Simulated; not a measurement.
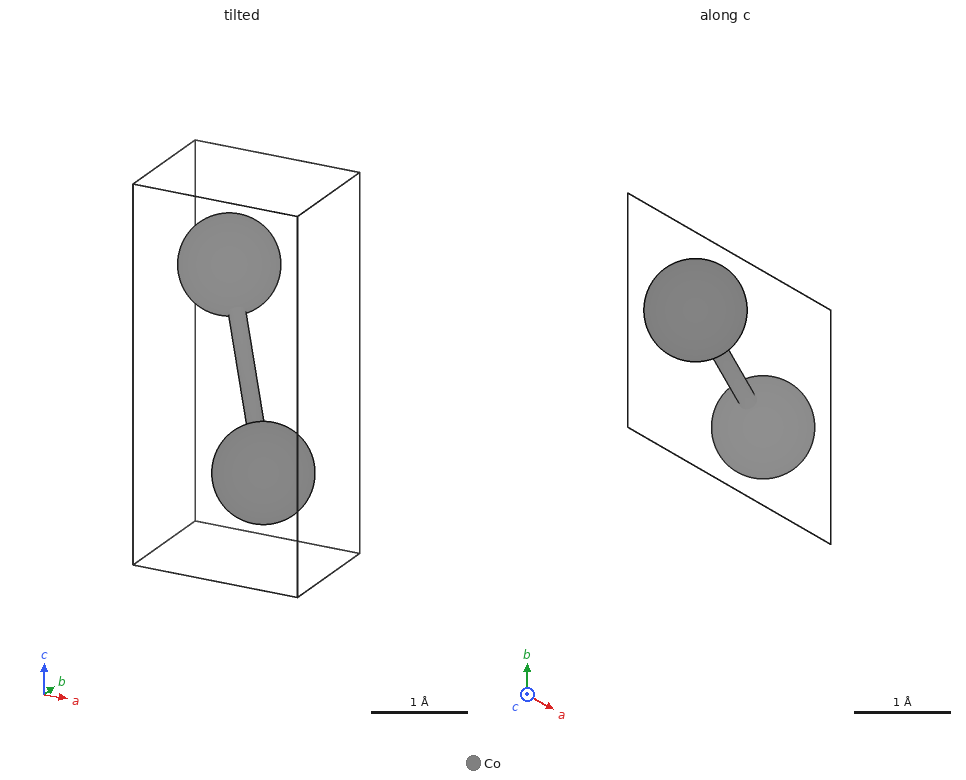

A ball-and-stick rendering, viewed slightly off an axis and along the c axis. One conventional unit cell is framed, with atoms on its boundary repeated. Cell: a = 2.45 Å, b = 2.45 Å, c = 4.06 Å, α = 90.00°, β = 90.00°, γ = 120.00°.

It goes back to a structure listed in the Materials Project. The cell was then strained or its atoms displaced on purpose. A calculation with the program used it as input.

Summary of the structure:

Answer. The element is cobalt. The structure has P-3m1 (No. 164) symmetry and a primitive hexagonal lattice. The cell holds two atoms. Co is surrounded by twelve Co in an anticuboctahedral arrangement at about 2.4 to 2.5 Å. The bonds build a three-dimensional framework.

Theory: DFT PBE, scalar-relativistic, plane waves, PAW. Numerical settings: a kinetic-energy cutoff of 420 eV, the zone sampled with 24×24×12 points, Gaussian smearing of 0.15 eV, collinear spins.

Which atoms carry magnetic moments in this run, and how do they order?

Answer. The state reached is ferromagnetic. Sizes: Co 1.7 μB; net moment 3.2 μB in the run's cell of 2 atoms.

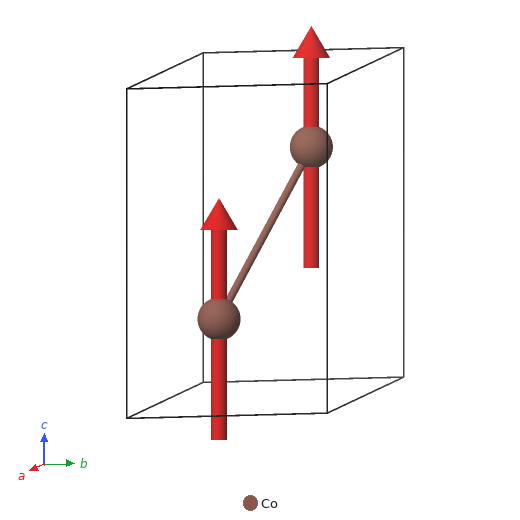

Site moments above 0.25 μB as arrows, small induced ones on non-metal atoms left out (red along the largest or up, blue against, purple across). The run's cell of 2 atoms is drawn.

What is the electronic character?

Answer. No gap: in this calculation bands cross the Fermi level.

Has the structure come to rest?

Answer. No. The largest force is 0.56 eV/Å, on Co. The pressure is 7.7 GPa, so the cell would expand.

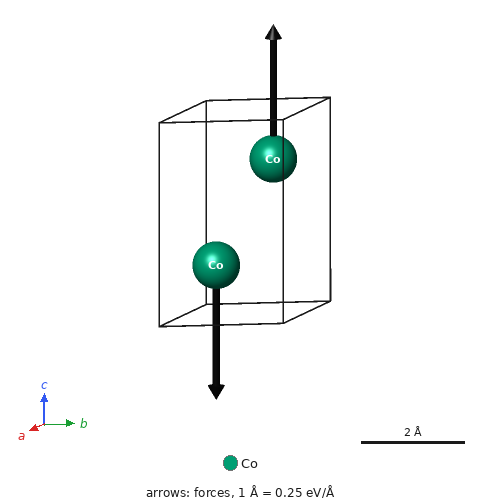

The forces as arrows. The run's cell of 2 atoms is drawn.

The PBE single point behind this (2 atoms in its input) took 47 s (wall time) on one thread of Intel Xeon Platinum 8488C (Sapphire Rapids), with a peak memory of 0.79 GiB. Launch command: `dft run input.yaml --threads 1 --pin off --max-ram 2560MiB --backend cpu --events-out ev --progress --plain --runs-dir out`. The host was shared, and the program was a development build.
